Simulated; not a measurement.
## Geometry relaxation, with input and output: C8N (part 3 of 3)

Continued. System: C8N (slab, 9 atoms in the cell). Method: DFT PBE+D3(BJ), scalar-relativistic, plane waves, PAW, no spin polarisation; cutoff 420 eV, 12×12×1 k-mesh, Gaussian smearing of 0.1 eV. The structure derives from a Materials Project entry. The input holds or restrains some coordinates. It belongs to a series of runs on one base structure; here: N put at a hollow C-C site.

Geometry of the input (Å; fractional positions):
```
2.4655  0.0000  0.0000
-1.2328  2.1341  0.0000
0.0000  0.0000  29.1985
C  0.0833  0.1666  0.2911
C  0.4167  0.8334  0.2911
C  0.5833  0.1666  0.4075
C  0.9167  0.8334  0.4075
C  0.0833  0.1666  0.5240
C  0.4167  0.8334  0.5240
C  0.5833  0.1666  0.6404
C  0.9167  0.8334  0.6404
N  0.2500  0.5000  0.6534
```

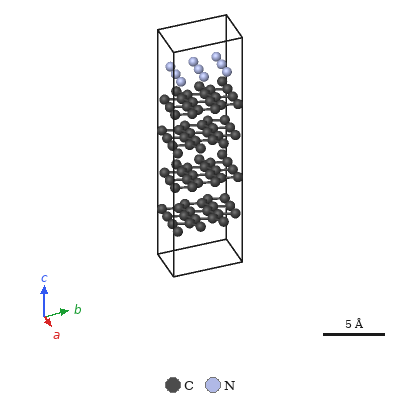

The geometry at step 9 of the log (ball-and-stick view of the 3 × 3 repeat of the cell, with the vacuum cut short, seen slightly off an axis).

Trajectory as extended XYZ (Å, eV, eV/Å), 11 of the 17 frames kept, from step=1 to step=17
```
9
Lattice="2.4655 0.0000 0.0000 -1.2328 2.1341 0.0000 0.0000 0.0000 29.1985" Properties=species:S:1:pos:R:3:forces:R:3 step=1 energy=-2375.21986
C     0.0000    0.3556    8.5000    0.0000   0.0049   0.0000
C     0.0000    1.7786    8.5000    0.0000  -0.0049   0.0000
C     1.2328    0.3556   11.8995    0.0000  -0.0010   0.0020
C     1.2328    1.7786   11.8995    0.0000   0.0010   0.0020
C     0.0000    0.3556   15.2990    0.0000   0.0252  -0.0044
C     0.0000    1.7786   15.2990    0.0000  -0.0252  -0.0044
C     1.2328    0.3556   18.6985    0.0000  -0.0052  -7.8337
C     1.2328    1.7786   18.6985    0.0000   0.0052  -7.8337
N     0.0000    1.0671   19.0785    0.0000   0.0000  15.6723
9
Lattice="2.4655 0.0000 0.0000 -1.2328 2.1341 0.0000 0.0000 0.0000 29.1985" Properties=species:S:1:pos:R:3:forces:R:3 step=3 energy=-2380.85803
C     0.0000    0.3556    8.5000    0.0000  -0.0057   0.0018
C     0.0000    1.7786    8.5000    0.0000   0.0057   0.0018
C     1.2328    0.3556   11.8995    0.0000   0.0029  -0.0058
C     1.2328    1.7786   11.8995    0.0000  -0.0029  -0.0058
C     0.0000    0.3556   15.2521    0.0000   0.0404  -0.0025
C     0.0000    1.7785   15.2521    0.0000  -0.0404  -0.0025
C     1.2328    0.3555   18.5745    0.0000  -0.0101  -5.4493
C     1.2328    1.7786   18.5745    0.0000   0.0101  -5.4493
N     0.0000    1.0671   19.3795    0.0000   0.0000  10.9119
9
Lattice="2.4655 0.0000 0.0000 -1.2328 2.1341 0.0000 0.0000 0.0000 29.1985" Properties=species:S:1:pos:R:3:forces:R:3 step=4 energy=-2383.48380
C     0.0000    0.3556    8.5000    0.0000  -0.0207   0.0011
C     0.0000    1.7786    8.5000    0.0000   0.0207   0.0011
C     1.2328    0.3556   11.8995    0.0000   0.0113  -0.0085
C     1.2328    1.7786   11.8995    0.0000  -0.0113  -0.0085
C     0.0000    0.3558   15.2519    0.0000   0.0231  -0.0200
C     0.0000    1.7784   15.2519    0.0000  -0.0231  -0.0200
C     1.2328    0.3555   18.4774    0.0000   0.0045  -3.7975
C     1.2328    1.7787   18.4774    0.0000  -0.0045  -3.7975
N     0.0000    1.0671   19.5745    0.0000   0.0000   7.6508
9
Lattice="2.4655 0.0000 0.0000 -1.2328 2.1341 0.0000 0.0000 0.0000 29.1985" Properties=species:S:1:pos:R:3:forces:R:3 step=6 energy=-2385.99036
C     0.0000    0.3556    8.5000    0.0000  -0.0293   0.0012
C     0.0000    1.7786    8.5000    0.0000   0.0293   0.0012
C     1.2328    0.3556   11.8995    0.0000   0.0118  -0.0102
C     1.2328    1.7786   11.8995    0.0000  -0.0118  -0.0102
C     0.0000    0.3558   15.2414    0.0000  -0.0339  -0.0622
C     0.0000    1.7783   15.2414    0.0000   0.0339  -0.0622
C     1.2328    0.3557   18.2946    0.0000   0.0206  -1.1068
C     1.2328    1.7784   18.2946    0.0000  -0.0206  -1.1068
N     0.0000    1.0671   19.9643    0.0000   0.0000   2.3549
9
Lattice="2.4655 0.0000 0.0000 -1.2328 2.1341 0.0000 0.0000 0.0000 29.1985" Properties=species:S:1:pos:R:3:forces:R:3 step=7 energy=-2386.46504
C     0.0000    0.3556    8.5000    0.0000  -0.0268   0.0016
C     0.0000    1.7786    8.5000    0.0000   0.0268   0.0016
C     1.2328    0.3556   11.8995    0.0000   0.0027  -0.0143
C     1.2328    1.7786   11.8995    0.0000  -0.0027  -0.0143
C     0.0000    0.3556   15.2268    0.0000  -0.0057  -0.1055
C     0.0000    1.7786   15.2268    0.0000   0.0057  -0.1055
C     1.2328    0.3559   18.2133    0.0000  -0.0075  -0.5469
C     1.2328    1.7782   18.2133    0.0000   0.0075  -0.5469
N     0.0000    1.0671   20.1592    0.0000   0.0000   1.3283
9
Lattice="2.4655 0.0000 0.0000 -1.2328 2.1341 0.0000 0.0000 0.0000 29.1985" Properties=species:S:1:pos:R:3:forces:R:3 step=9 energy=-2386.95852
C     0.0000    0.3556    8.5000    0.0000  -0.0339  -0.0015
C     0.0000    1.7786    8.5000    0.0000   0.0339  -0.0015
C     1.2328    0.3556   11.8995    0.0000   0.0029  -0.0309
C     1.2328    1.7786   11.8995    0.0000  -0.0029  -0.0309
C     0.0000    0.3552   15.1511    0.0000   0.0012  -0.1501
C     0.0000    1.7790   15.1511    0.0000  -0.0012  -0.1501
C     1.2328    0.3562   18.1035    0.0000  -0.0178  -0.1525
C     1.2328    1.7780   18.1035    0.0000   0.0178  -0.1525
N     0.0000    1.0671   20.5517    0.0000   0.0000   0.6667
9
Lattice="2.4655 0.0000 0.0000 -1.2328 2.1341 0.0000 0.0000 0.0000 29.1985" Properties=species:S:1:pos:R:3:forces:R:3 step=11 energy=-2387.15520
C     0.0000    0.3556    8.5000    0.0000  -0.0160   0.0002
C     0.0000    1.7786    8.5000    0.0000   0.0160   0.0002
C     1.2328    0.3556   11.8995    0.0000   0.0058  -0.0733
C     1.2328    1.7786   11.8995    0.0000  -0.0058  -0.0733
C     0.0000    0.3548   15.0315    0.0000   0.0423  -0.0449
C     0.0000    1.7793   15.0315    0.0000  -0.0423  -0.0449
C     1.2328    0.3563   18.0887    0.0000  -0.0686   0.0071
C     1.2328    1.7778   18.0887    0.0000   0.0686   0.0071
N     0.0000    1.0671   20.9430    0.0000   0.0000   0.2232
9
Lattice="2.4655 0.0000 0.0000 -1.2328 2.1341 0.0000 0.0000 0.0000 29.1985" Properties=species:S:1:pos:R:3:forces:R:3 step=12 energy=-2387.19129
C     0.0000    0.3556    8.5000    0.0000  -0.0060  -0.0003
C     0.0000    1.7786    8.5000    0.0000   0.0060  -0.0003
C     1.2328    0.3556   11.8995    0.0000   0.0017  -0.0567
C     1.2328    1.7786   11.8995    0.0000  -0.0017  -0.0567
C     0.0000    0.3547   15.0709    0.0000   0.0498  -0.0261
C     0.0000    1.7794   15.0709    0.0000  -0.0498  -0.0261
C     1.2328    0.3559   18.2002    0.0000  -0.0304   0.0073
C     1.2328    1.7783   18.2002    0.0000   0.0304   0.0073
N     0.0000    1.0671   21.1430    0.0000   0.0000   0.1519
9
Lattice="2.4655 0.0000 0.0000 -1.2328 2.1341 0.0000 0.0000 0.0000 29.1985" Properties=species:S:1:pos:R:3:forces:R:3 step=14 energy=-2387.22885
C     0.0000    0.3556    8.5000    0.0000   0.0018  -0.0001
C     0.0000    1.7786    8.5000    0.0000  -0.0018  -0.0001
C     1.2328    0.3556   11.8995    0.0000  -0.0014  -0.0332
C     1.2328    1.7786   11.8995    0.0000   0.0014  -0.0332
C     0.0000    0.3550   15.1435    0.0000   0.0198  -0.0145
C     0.0000    1.7791   15.1435    0.0000  -0.0198  -0.0145
C     1.2328    0.3552   18.3629    0.0000   0.0387   0.0306
C     1.2328    1.7790   18.3629    0.0000  -0.0387   0.0306
N     0.0000    1.0671   21.5298    0.0000   0.0000   0.0346
9
Lattice="2.4655 0.0000 0.0000 -1.2328 2.1341 0.0000 0.0000 0.0000 29.1985" Properties=species:S:1:pos:R:3:forces:R:3 step=15 energy=-2387.23232
C     0.0000    0.3556    8.5000    0.0000   0.0139  -0.0004
C     0.0000    1.7786    8.5000    0.0000  -0.0139  -0.0004
C     1.2328    0.3556   11.8995    0.0000   0.0002  -0.0503
C     1.2328    1.7786   11.8995    0.0000  -0.0002  -0.0503
C     0.0000    0.3552   15.0894    0.0000   0.0110   0.0572
C     0.0000    1.7789   15.0894    0.0000  -0.0110   0.0572
C     1.2328    0.3552   18.5579    0.0000   0.0446  -0.0249
C     1.2328    1.7790   18.5579    0.0000  -0.0446  -0.0249
N     0.0000    1.0671   21.7177    0.0000   0.0000   0.0370
9
Lattice="2.4655 0.0000 0.0000 -1.2328 2.1341 0.0000 0.0000 0.0000 29.1985" Properties=species:S:1:pos:R:3:forces:R:3 step=17 energy=-2387.24374
C     0.0000    0.3556    8.5000    0.0000   0.0089   0.0003
C     0.0000    1.7786    8.5000    0.0000  -0.0089   0.0003
C     1.2328    0.3556   11.8995    0.0000  -0.0010  -0.0036
C     1.2328    1.7786   11.8995    0.0000   0.0010  -0.0036
C     0.0000    0.3553   15.2740    0.0000   0.0004   0.0032
C     0.0000    1.7789   15.2740    0.0000  -0.0004   0.0032
C     1.2328    0.3555   18.6966    0.0000   0.0093  -0.0013
C     1.2328    1.7787   18.6966    0.0000  -0.0093  -0.0013
N     0.0000    1.0671   21.9708    0.0000   0.0000   0.0028
```

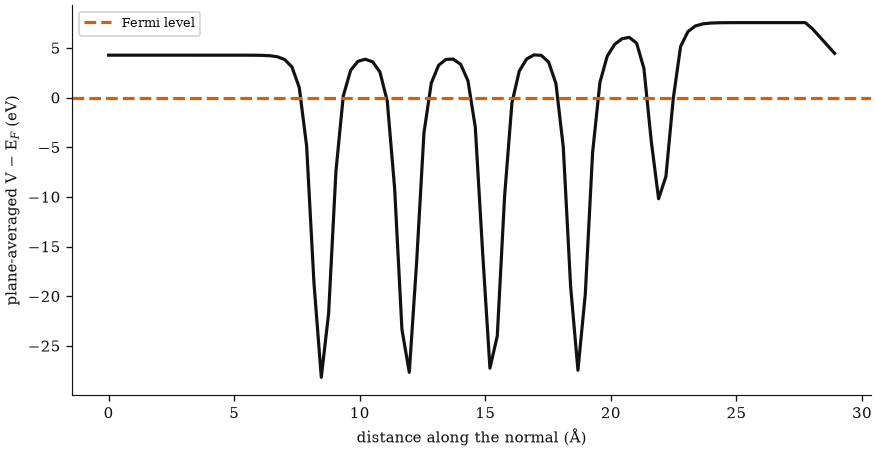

Plane average of the electrostatic potential energy of an electron across the cell, from the Fermi level. The vacuum level lies 7.55 eV above the Fermi level on the upper side and 4.27 eV on the lower.

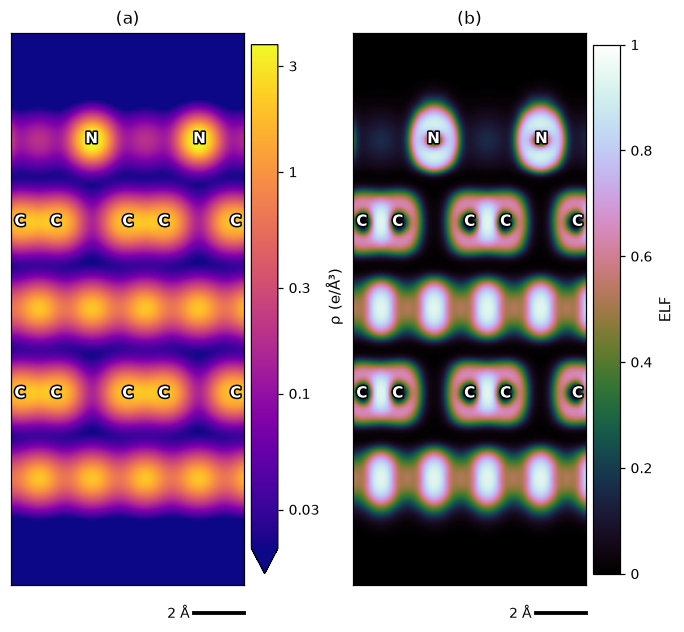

(a) valence pseudo-density; (b) electron localisation function on the (110) plane of the calculation cell, a cut from vacuum to vacuum. Atoms in the plane: C and N. The density dies away to nearly zero in the vacuum. The plotted fields are those of the smooth pseudo-waves, so they aren't physical inside the PAW spheres.

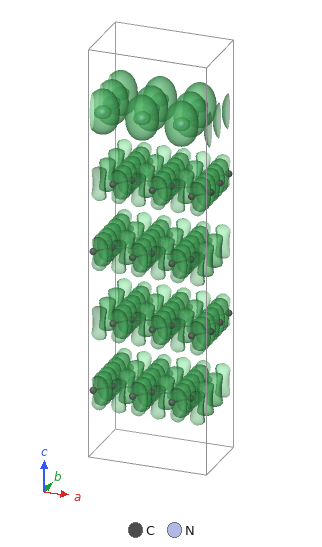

Isosurface of the ELF at 0.7 (green), seen slightly off an axis. Only the valence region is drawn (cores and ρ < 0.01 e/Å³ removed). Sticks mark near contacts.

Key numbers

- outcome: converged under the restraints of the input
- electrons treated: 37
- free energy: −2387.2437 eV
- work function, top face: 7.55 eV
- work function, bottom face: 4.27 eV
- Fermi energy: 0.634 eV
- gap on the k-point mesh: none (metallic)
- final volume: 153.64 Å³
- work function (upper face): 7.55 eV
- largest force (length of the vector) at the end, held atoms and coordinates included: 0.009 eV/Å
- hardware: 2 threads of Intel Xeon @ 2.50GHz (Skylake/Cascade Lake), 189 GiB of memory available, shared host
- wall time: 7.6 min (CPU time 15 min)
- peak memory: 0.51 GiB

Notes on the run: the exchange-correlation potential is rough where the density is thin. The cell holds an odd number of electrons but the run has no spin polarisation.
